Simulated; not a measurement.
# Rh: one change and its effect

System: Rh (P-1, 2 atoms in the cell).
Method of the first run: DFT PBEsol, scalar-relativistic, plane waves, PAW, no spin polarisation.

The structure derives from a Materials Project entry. Text and figures count atoms from 1; the logs count them from 0 in places.

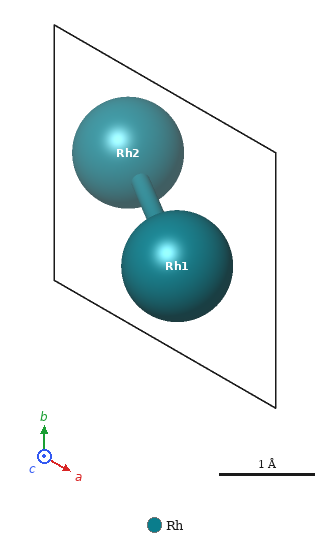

The input geometry (ball-and-stick view of the cell of the calculation, along the c axis; atoms are numbered from 1 in the order of the input). An atom can appear more than once, as a periodic image.

The input, the first run:
```yaml
crystal:
  lattice:
    - [2.6887360848, 0.0, 0.0]
    - [-1.3443680424, 2.3285137535, 0.0]
    - [0.0, 0.0, 4.3290202437]
  atoms:
    - { symbol: Rh, position: [0.5550900781, 0.3333333333, 0.6807002548] }
    - { symbol: Rh, position: [0.3333333333, 0.6666666667, 0.25] }
basis:
  ecutwfc: 420
kpoints:
  mp_grid: { grid: [24, 24, 14] }
hamiltonian:
  xc: pbesol
scf:
  occupations: { method: gaussian, width: 0.15 }
output:
  forces: true
  stress: true
  eigenvalues: true
```

Launched with:
```bash
dft run input.yaml --threads 2 --pin off --max-ram 5120MiB --backend cpu --events-out ev --progress --plain --runs-dir out
```

Hardware: 2 threads of Arm Neoverse V2, 24 GiB of memory available, shared host.

Output, shortened to warnings, some set-up lines, iterations and results (the first run):
```
Basis set: ecut = 420 eV, 537 PW (Γ), exchange–correlation on 36×36×60 points (8 copies of the dense FFT grid, shifted against one another)
Symmetry: 2 space group operations
k-points: 4036 of 8064
Initial density: superposition of atomic densities (neutral atoms: chi_scale 0, normalization atom), corrected by the library's trained network
[...]
SCF iter   1: F=—  HF=-12676.584456 eV  |F-HF|=—  |Δ(HF+E_count)|=         —  Δρ=1.39e-2  dr2=2.84e-2  ethr=1.77e-3  ⟨swp⟩=5.2  Hψ=342447  notcnv=0
SCF iter   2: F=—  HF=-12676.580193 eV  |F-HF|=—  |Δ(HF+E_count)|=   4.26e-3  Δρ=7.16e-3  dr2=7.85e-3  ethr=8.36e-5  ⟨swp⟩=1.4  Hψ=131012  notcnv=0
SCF iter   3: F=—  HF=-12676.578242 eV  |F-HF|=—  |Δ(HF+E_count)|=   1.95e-3  Δρ=5.46e-4  dr2=8.19e-5  ethr=2.31e-5  ⟨swp⟩=2.0  Hψ=119600  notcnv=0
SCF iter   4: F=—  HF=-12676.578271 eV  |F-HF|=—  |Δ(HF+E_count)|=   2.84e-5  Δρ=5.08e-4  dr2=1.55e-4  ethr=2.41e-7  ⟨swp⟩=2.8  Hψ=178640  notcnv=0
SCF iter   5: F=—  HF=-12676.578232 eV  |F-HF|=—  |Δ(HF+E_count)|=   3.92e-5  Δρ=1.08e-4  dr2=2.34e-6  ethr=2.41e-7  ⟨swp⟩=2.0  Hψ=121107  notcnv=0
SCF iter   6: F=-12676.578231 eV  HF=-12676.578231 eV  |F-HF|=2.01e-8  |Δ(HF+E_count)|=   5.67e-7  Δρ=2.26e-5  dr2=5.53e-8  ethr=2.94e-10  ⟨swp⟩=3.9  Hψ=399776  notcnv=0
SCF 1 converged in 6 iterations: F = -12676.578231 eV  dr2 = 5.53e-8
SCF converged after 6 iterations
Free energy (F): -12676.578231 eV
Harris-Foulkes:  -12676.578231 eV  (|F-HF|=2.01e-8)
Internal energy: -12676.542212 eV  (E = F + TS)
E sigma→0 (E₀):  -12676.560221 eV
Entropy (-TS):   -0.036019 eV (-18.010 meV/atom)
Fermi energy:    22.845855 eV
--- Per-component energies (eV) ---
  E_band       = -164.743896
  E_kinetic    = 1151.640435
  E_local      = -3260.060286  (includes V_loc(G=0)·N_el)
  E_nonlocal   = 714.665682
  E_hartree    = 1165.663320
  E_xc         = -442.531058
  E_vxc        = -557.676281  (∫ρ·V_xc dr)
  E_paw        = -7048.627919  (= ΣΔE_a)
  E_vpaw       = -544.631564  (= ΣTr[D̂ρ^β])
  E_aug_tail   = 0.001667  (compensation charges beyond the density's cutoff)
  E_ewald      = -4957.846454
  E_core_change = 0.552399  (= ΣΔE_core)
  E_smearing   = -0.036019  (= −TS)
  E_closure    = 0.000000  (closes the sum)
  Σ components = -12676.578231   (vs F -12676.578231, Δ=0.00e0)
--- Forces (eV/Å), atoms counted from 1 ---
  atom   1  Rh     1.81370078    -0.33075065     4.65398423
  atom   2  Rh    -1.81370078     0.33075065    -4.65398423
  max |Σ_I F_I| component: 0.00e0 eV/Å
--- Stress (GPa, compression-positive) ---
       15.106069      -8.284257      15.453019
       -8.284269      12.341165      -4.089130
       15.453039      -4.089119      32.548627
  P = ⅓ Tr σ = 19.9986 GPa (199.986 kbar)
```

The second run used a changed input.

The two runs side by side:

```tsv
quantity	the first run	the second run
outcome	converged	converged
free energy per atom (eV)	−6338.2891	−6338.6175
energy per atom, smearing taken to zero (eV)	−6338.2801	−6338.6080
gap on the mesh (eV)	0.00	0.00
pressure (GPa)	20.00	4.89
largest force (eV/Å)	5.006	2.054
SCF iterations	6	7
irreducible k-points	4036	4036
plane waves at Γ	537	537
wall time (shared host)	45 s	50 s
```

Which change of the input explains these differences?

The change (lines with − go, lines with + come):
```diff
-    - { symbol: Rh, position: [0.5550900781, 0.3333333333, 0.6807002548] }
+    - { symbol: Rh, position: [0.6108783724, 0.3333333333, 0.7153501274] }
```

With the same functional and potentials, the second run lies 328.4 meV per atom lower. The pressure goes from 20.00 to 4.89 GPa. The largest force goes from 5.006 to 2.054 eV/Å. The SCF takes 7 iterations against 6.

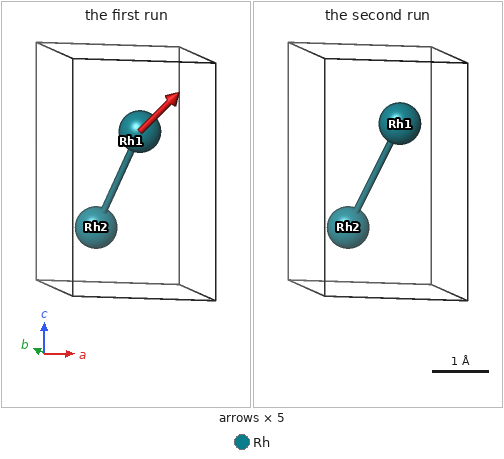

The two input geometries at one scale (ball-and-stick view of the cell of the calculation, seen slightly off an axis). The red arrows on the first give the shifts of the atoms relative to the cell, magnified 5 times. The largest move is that of Rh1, 0.21 Å. The cell stays as it was. Among the contacts that change: Rh1–Rh2 3.063 → 2.862 Å.

Output, shortened to warnings, some set-up lines, iterations and results (the second run):
```
Basis set: ecut = 420 eV, 537 PW (Γ), exchange–correlation on 36×36×60 points (8 copies of the dense FFT grid, shifted against one another)
Symmetry: 2 space group operations
k-points: 4036 of 8064
Initial density: superposition of atomic densities (neutral atoms: chi_scale 0, normalization atom), corrected by the library's trained network
[...]
SCF iter   1: F=—  HF=-12677.241020 eV  |F-HF|=—  |Δ(HF+E_count)|=         —  Δρ=1.29e-2  dr2=2.92e-2  ethr=1.77e-3  ⟨swp⟩=4.7  Hψ=320525  notcnv=0
SCF iter   2: F=—  HF=-12677.237248 eV  |F-HF|=—  |Δ(HF+E_count)|=   3.77e-3  Δρ=6.77e-3  dr2=8.21e-3  ethr=8.58e-5  ⟨swp⟩=1.6  Hψ=140077  notcnv=0
SCF iter   3: F=—  HF=-12677.235048 eV  |F-HF|=—  |Δ(HF+E_count)|=   2.20e-3  Δρ=5.88e-4  dr2=1.26e-4  ethr=2.41e-5  ⟨swp⟩=2.0  Hψ=119782  notcnv=0
SCF iter   4: F=—  HF=-12677.235099 eV  |F-HF|=—  |Δ(HF+E_count)|=   5.13e-5  Δρ=5.90e-4  dr2=2.41e-4  ethr=3.70e-7  ⟨swp⟩=2.8  Hψ=176181  notcnv=0
SCF iter   5: F=—  HF=-12677.235037 eV  |F-HF|=—  |Δ(HF+E_count)|=   6.24e-5  Δρ=7.33e-5  dr2=5.57e-7  ethr=3.70e-7  ⟨swp⟩=2.0  Hψ=120781  notcnv=0
SCF iter   6: F=—  HF=-12677.235025 eV  |F-HF|=—  |Δ(HF+E_count)|=   1.20e-5  Δρ=1.68e-5  dr2=2.45e-8  ethr=2.94e-10  ⟨swp⟩=5.5  Hψ=373119  notcnv=0
SCF iter   7: F=-12677.235025 eV  HF=-12677.235025 eV  |F-HF|=2.44e-10  |Δ(HF+E_count)|=   3.57e-9  Δρ=2.28e-6  dr2=5.72e-10  ethr=7.20e-11  ⟨swp⟩=2.0  Hψ=282470  notcnv=0
SCF 1 converged in 7 iterations: F = -12677.235025 eV  dr2 = 5.72e-10
SCF converged after 7 iterations
Free energy (F): -12677.235025 eV
Harris-Foulkes:  -12677.235025 eV  (|F-HF|=2.44e-10)
Internal energy: -12677.197133 eV  (E = F + TS)
E sigma→0 (E₀):  -12677.216079 eV
Entropy (-TS):   -0.037892 eV (-18.946 meV/atom)
Fermi energy:    22.793439 eV
--- Per-component energies (eV) ---
  E_band       = -162.755313
  E_kinetic    = 1148.462881
  E_local      = -3134.402827  (includes V_loc(G=0)·N_el)
  E_nonlocal   = 713.199219
  E_hartree    = 1105.159953
  E_xc         = -441.825731
  E_vxc        = -556.735091  (∫ρ·V_xc dr)
  E_paw        = -7047.899841  (= ΣΔE_a)
  E_vpaw       = -543.601220  (= ΣTr[D̂ρ^β])
  E_aug_tail   = 0.001664  (compensation charges beyond the density's cutoff)
  E_ewald      = -5020.444849
  E_core_change = 0.552399  (= ΣΔE_core)
  E_smearing   = -0.037892  (= −TS)
  E_closure    = -0.000000  (closes the sum)
  Σ components = -12677.235025   (vs F -12677.235025, Δ=0.00e0)
--- Forces (eV/Å), atoms counted from 1 ---
  atom   1  Rh     0.72697439    -0.06221928     1.91980333
  atom   2  Rh    -0.72697439     0.06221928    -1.91980333
  max |Σ_I F_I| component: 0.00e0 eV/Å
--- Stress (GPa, compression-positive) ---
        3.461491      -2.571802       3.878529
       -2.571802       2.867522      -0.444784
        3.878530      -0.444785       8.329749
  P = ⅓ Tr σ = 4.8863 GPa (48.863 kbar)
```
